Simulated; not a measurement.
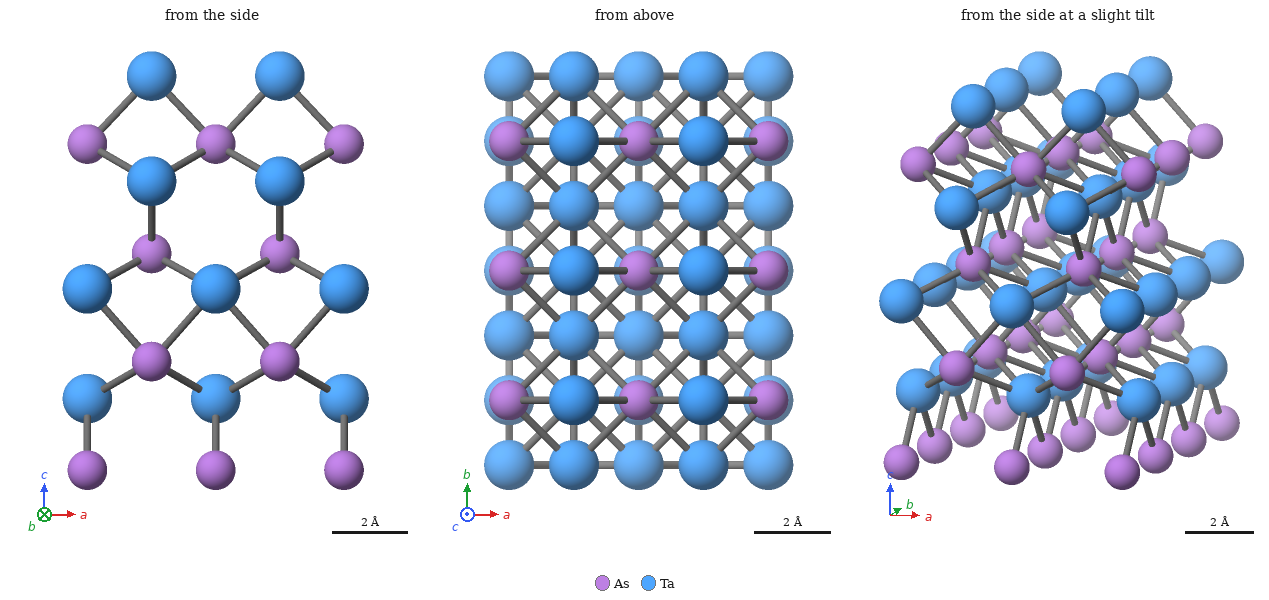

A ball-and-stick picture of a periodic slab, seen from the side, from above and from the side at a slight tilt. The surface normal points up in side views; the vacuum is left out. 2×3 cells are drawn in the plane, with atoms at the edges repeated.

The cell holds 4 Ta, 4 As. The slab was cut from bulk TaAs (I4_1md).

How is each face terminated?

Answer. The top face ends in Ta, the bottom face in As. The faces differ, so the slab can carry a dipole.

Read the thickness off the scale bar.

Answer. About 11 Å from the lowest to the highest atom.

Name the atomic layers in order from the top face down.

Answer. Eight planes: Ta / As / Ta / As / Ta / As / Ta / As.

Index the surface.

Answer. (0 0 1).

Level of theory: DFT PBEsol, scalar-relativistic, plane waves, PAW. Settings were 420 eV cutoff, k-points on a 10×10×1 grid, Gaussian smearing of 0.1 eV, no spin polarisation.

Estimate the work function for the two faces.

Answer. 4.08 eV at the top and 5.36 eV at the bottom.

The cell started as a structure based on an entry of the Materials Project, from which, or from its relaxed cell, a slab was cut. The atoms were relaxed in a fixed cell with the program, DFT PBEsol, scalar-relativistic, plane waves, PAW.

Time and hardware: the PBEsol relaxation behind this (8 atoms in its input) took 6.6 min of wall time on one thread of Intel Xeon Platinum 8259CL (Skylake/Cascade Lake), with a peak memory of 0.95 GiB. The command was `dft run input.yaml --threads 1 --pin off --max-ram 2560MiB --backend cpu --events-out ev --progress --plain --runs-dir out`. The host was shared, and the program was a development build.
